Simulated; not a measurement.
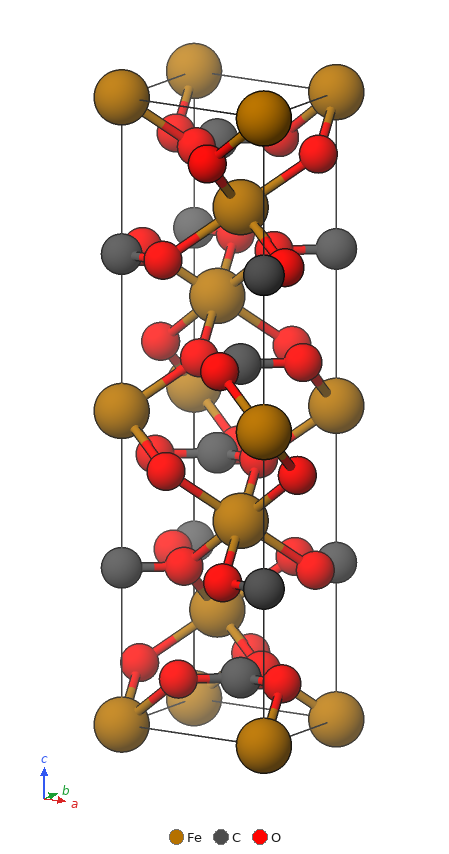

A ball-and-stick rendering, viewed slightly off an axis. The parallelepiped is the conventional unit cell.

FeCO3, space group R-3c (No. 167), a = 4.35 Å, b = 4.35 Å, c = 12.61 Å, α = 90.00°, β = 90.00°, γ = 120.00°.

Run with DFT, PAW plane waves, PBE+U and these settings: 420 eV cutoff, k-points about 0.25 Å⁻¹ apart, Methfessel-Paxton smearing of 0.035 eV, U_eff = 5.47 eV on Fe d, no spin polarisation (a spin-restricted run, not always the ground state).

> What is the electronic character?

An insulator at this level, with a gap of 3.00 eV on the k-mesh (the true edges may lie between mesh points, so the gap can be somewhat smaller).

> What is the pressure at this volume?

The computed pressure is 61.0 GPa (compressed: it would expand). The stress isn't hydrostatic: its largest component is 62.0 GPa in size.

What is drawn is a structure as deposited in the Crystallography Open Database, scaled to 99.7 % of the listed volume; it hasn't been relaxed. It went into a calculation with the program.

At this level of theory the cell isn't at rest (compressed, at 61 GPa), so its distances can differ from those at equilibrium, the more so the softer the solid.

Timing: the run behind this (10 atoms in its input) took 2.3 min of wall time on one thread (processor not recorded). The program was a development build.
